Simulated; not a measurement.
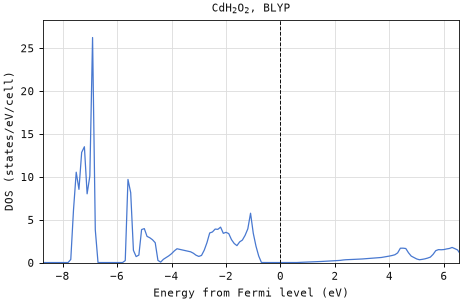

Density of states. Energies are counted from the Fermi level.

System: CdH₂O₂, space group P3m1, 5 atoms in the cell.

Space group P3m1 (No. 156). a = 3.840 Å, b = 3.840 Å, c = 4.441 Å, α = 90.00°, β = 90.00°, γ = 120.00°
```csv
atom,site,symmetry,x,y,z
Cd,1b,3m.,0.3333,0.6667,0.9873
O,1c,3m.,0.6667,0.3333,0.2119
O,1a,3m.,0.0000,0.0000,0.7862
H,1c,3m.,0.6667,0.3333,0.4319
H,1a,3m.,0.0000,0.0000,0.0081
```

Computed with an electronic-structure code: BLYP with D3(BJ)-ATM dispersion, built-in PAW, no spin polarisation, no spin-orbit coupling, 8×8×6 k mesh in the self-consistent step, 420 eV cutoff, cold smearing of 0.1 eV.

Q: Is there a gap at the Fermi level, and how wide?

A: There is a gap; over the k points computed it is 1.27 eV.

Q: Where is the tallest peak of the filled states in the window?

A: Within the window shown, the tallest peak of the filled states lies 6.2 eV under the valence-band top, at about 26 states per eV and cell.

The density of states comes from the program's own step for it, whose mesh and broadening can differ from those of the self-consistent step. The PAW data sets were made with another functional. LDA, GGA and most meta-GGA functionals understate gaps. The cell comes from a database of computed structures, and whether it is the stable form of this composition wasn't checked.

Run time: the run behind this (5 atoms in its input) needed 18 s (wall time) on 2 threads of Arm Neoverse N1. The command was `dft run input.yaml --threads 2 --pin off --max-ram 5120MiB --backend cpu --events-out ev --progress --plain --runs-dir out`. The host was shared, and the program was a development build.
